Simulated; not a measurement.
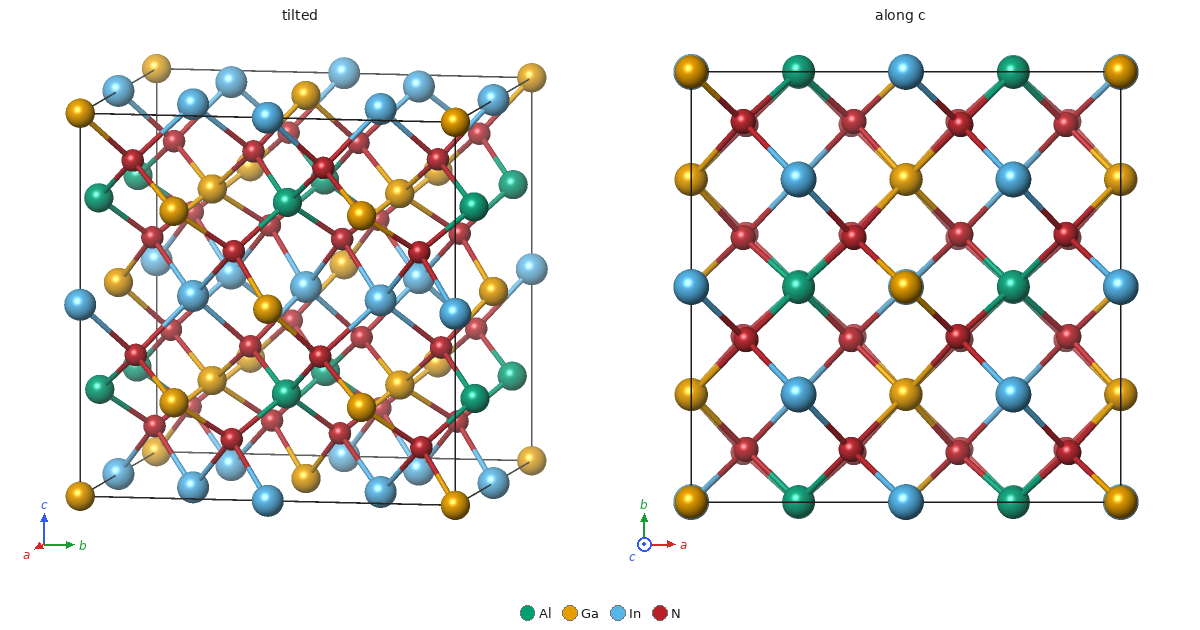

An orthographic ball-and-stick view of the structure, slightly off an axis and along the c axis. The conventional unit cell is outlined; an atom on or near a face, edge or corner is repeated at each equivalent position.

Al$_{2}$In$_{3}$Ga$_{3}$N$_{8}$, space group F222 (No. 22), a = 9.27 Å, b = 9.29 Å, c = 9.36 Å, α = 90.00°, β = 90.00°, γ = 90.00°.

Results below were computed with an electronic-structure code, DFT r2SCAN, scalar-relativistic, plane waves, PAW; the settings were an energy cutoff of 500 eV, k-points about 0.20 Å⁻¹ apart, Gaussian smearing of 0.02 eV, no spin polarisation.

**What does the calculation say: metal or gapped?**

A semiconductor at this level, with a gap of 1.41 eV on the k-mesh (the true edges may lie between mesh points, so the gap can be somewhat smaller).

Source of the structure: a structure listed in the Materials Project, with elements exchanged, so it need not be a known form of the compound. It is drawn as it came out of a relaxation with DFT r2SCAN, scalar-relativistic, plane waves, PAW.

Cost: the r2SCAN cell relaxation behind this (16 atoms in its input) took 8.6 min (wall time) on 2 threads of Arm Neoverse V1, with a peak memory of 1.3 GiB. The host was shared with other jobs. The program was a development build.
